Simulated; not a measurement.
Convergence test: the density cutoff is varied and all else is held.
The run: BaTiO3 (R3m, 5 atoms in the cell), by the program, DFT PBEsol, scalar-relativistic, plane waves, PAW; cutoff 420 eV, 6×6×6 k-mesh, Gaussian smearing of 0.02 eV.
ΔE is the free energy less its value at the largest setting, 3780 eV.
Dashed lines or grey bands mark the tolerance: 1 meV/atom.
The atoms sit off their equilibrium sites.
Values: 840 eV, 1260 eV, 1680 eV and 3780 eV.

> How do the results converge (to 1 meV/atom)?

The free energy is within 1 meV/atom of the largest setting's value from 1260 eV on. It is off by −2.3 meV/atom at 840 eV.

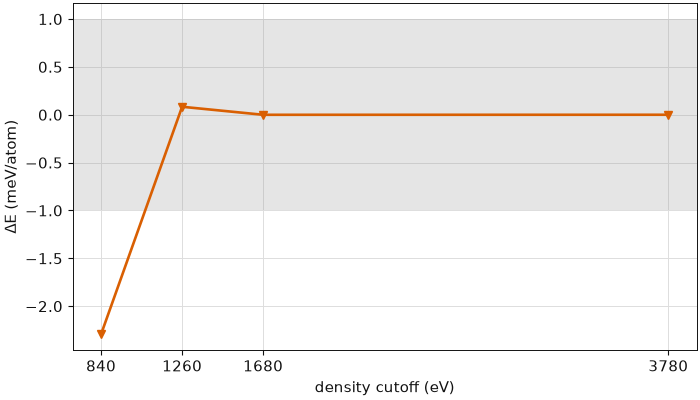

Run times: 4 timed runs behind this (PBEsol single point; inputs of 5 atoms) needed 5 to 8.7 s of wall time each, on one thread of Arm Neoverse V1. The hosts were shared with other jobs. The program was a development build.
